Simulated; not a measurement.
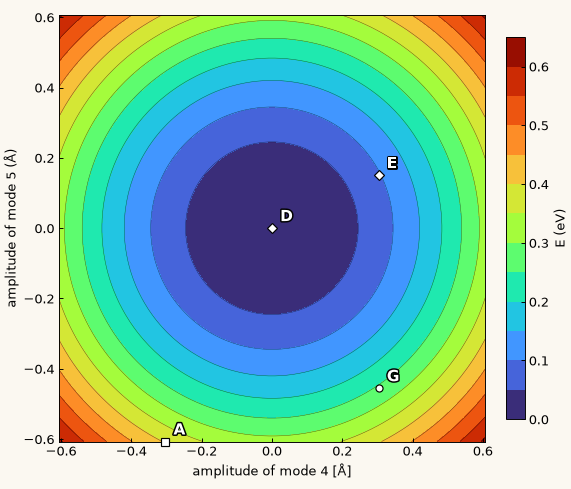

Al (P6_3/mmc, No. 194; 4 atoms in the cell). The energy is mapped over two normal modes frozen in (zone-centre modes of the 4-atom cell of this scan). Coordinates scanned: (1) amplitude of mode 4 (91 cm⁻¹), largest displacement; (2) amplitude of mode 5 (91 cm⁻¹), largest displacement. Nothing is relaxed (the cell and all other modes fixed). The scan uses a 9 × 9 grid; 25 points were computed and 56 follow by symmetry. Points are written as (first, second). All energies are given in eV per cell relative to the lowest grid point. Theory: DFT PBE+D3(BJ), scalar-relativistic, plane waves, PAW. Settings: cutoff 420 eV, k-mesh 18×18×4 in the order of the run's cell vectors, gaussian smearing 0.15 eV, no spin polarisation.

The picture shows filled contours, lettered points. Between grid points the surface is interpolated.

**Rank the lettered points by energy, lowest first.**

D (0.000 eV), E (0.097 eV), G (0.257 eV), A (0.396 eV).

**What kind of point is each of D, E, G: minimum, saddle, maximum or slope?**

D: minimum; E: on a slope; G: on a slope. (In these two coordinates alone; a stationary point may lie a little off the grid point.)

PAW datasets: the set soft_1.

Time and hardware: the run behind this (4 atoms in its input) took 15 min of wall time on 2 threads of Arm Neoverse N1. Command: `dft run input.yaml --threads 2 --pin off --max-ram 4096MiB --backend cpu --events-out ev --progress --plain --runs-dir out`. The host was shared with other jobs. The program was a development build.
